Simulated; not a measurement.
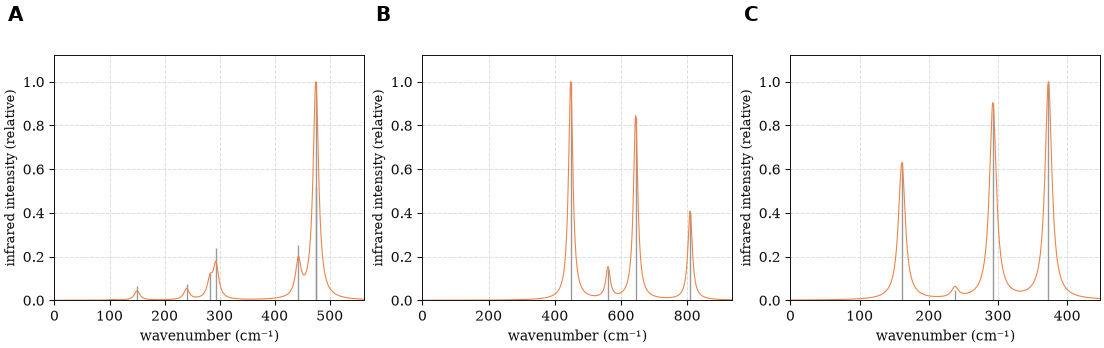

Each panel shows the infrared spectrum of the zone-centre phonons for one of these solids: CdSiP₂, I-42d (No. 122), 20.9 Å³/atom; SiO₂, P4_2/mnm (No. 136), 7.9 Å³/atom; ZnF₂, P4_2/mnm (No. 136), 11.6 Å³/atom.

Computed with an electronic-structure code: perturbation theory at the zone centre of a relaxed insulator, optical modes (intensities summed over a level), dielectric tensors and Born charges, a negative frequency is imaginary, spin-unpolarised plane waves. Level: PBEsol.

Question: Which panel belongs to which solid?

Answer: A is CdSiP₂ (strongest line at 474.4, highest clear line at 475.5 cm⁻¹); B is SiO₂ (strongest line at 448.0, highest clear line at 808.8 cm⁻¹); C is ZnF₂ (strongest line at 373.0, highest clear line at 373.0 cm⁻¹).

For CdSiP₂, limits of the calculation: field response not settled on the k mesh.

Timing: 3 timed runs behind this (PBEsol phonon) took 46 s to 7.9 min of wall time each, on 2 threads of AMD EPYC 7R13 (Zen 3). The hosts were shared with other jobs. The program was a development build.
